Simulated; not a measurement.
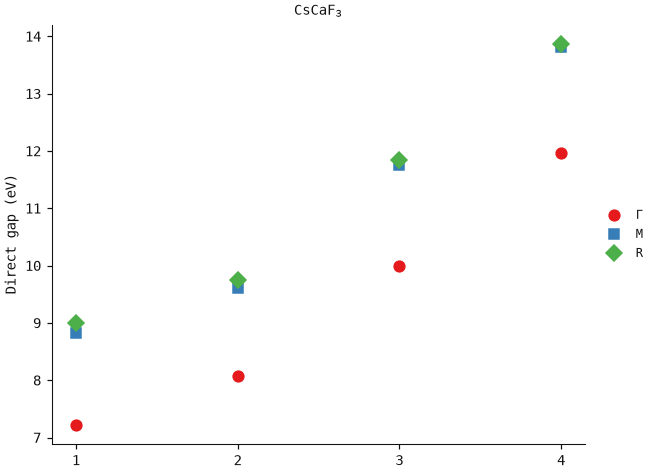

Direct gap at each named k point, by several methods on one cell of cubic perovskite-type CsCaF₃, space group Pm-3m, 5 atoms in the cell, relaxed with r2SCAN; cubic a = 4.516 Å. All runs are without spin-orbit coupling and carry no moments.

> Which column is which method? They are PBE, dielectric-dependent PBE0, r2SCAN and PBE0.

1 is PBE; 2 is r2SCAN; 3 is PBE0; 4 is dielectric-dependent PBE0.

| method | program | Γ (eV) | M (eV) | R (eV) |
| --- | --- | --- | --- | --- |
| PBE | unnamed code | 7.22 | 8.83 | 8.99 |
| r2SCAN | unnamed code | 8.07 | 9.61 | 9.75 |
| PBE0 | unnamed code | 9.99 | 11.75 | 11.84 |
| dielectric-dependent PBE0 | unnamed code | 11.96 | 13.81 | 13.87 |

> Does PBE0 open these direct gaps by one amount over PBE?

The shifts are +2.77 eV at Γ, +2.92 eV at M and +2.85 eV at R, and at points that aren't plotted +2.84 eV (X): over the named points that both runs hold, a spread of 0.15 eV on a mean of 2.85 eV, so one shift describes them well.

Settings. PBE: built-in PAW set, 6×6×6 k mesh, 420 eV cutoff, Fermi-Dirac smearing of 0.02 eV. r2SCAN: built-in PAW set, 6×6×6 k mesh, 500 eV cutoff, fixed occupations. PBE0: built-in PAW set, 4×4×4 k mesh, 420 eV cutoff, fixed occupations. dielectric-dependent PBE0: built-in PAW set, 4×4×4 k mesh, 420 eV cutoff, fixed occupations.

These are four of the 6 methods that were run on this cell. The cell comes from a database of computed structures, and whether it is the stable form of this composition wasn't checked. r2SCAN, PBE0 and dielectric-dependent PBE0: the PAW data sets were made with another functional. LDA, GGA and most meta-GGA functionals understate gaps.

Timing: 4 timed runs behind this (inputs of 5 atoms) took 1.2 s to 2.3 min of wall time each, on 2 to 4 threads of AMD EPYC 7R13 (Zen 3) or Arm Neoverse V1, plus one NVIDIA H100 GPU for 2 of the runs. Among them: PBE single point, 1.2 s on 4 threads; r2SCAN single point, 3.3 s on 4 threads; PBE0 single point, 95 s on one NVIDIA H100 GPU, with 2 threads. Each time covers all that its run computed. The hosts were shared, and the program was a development build.
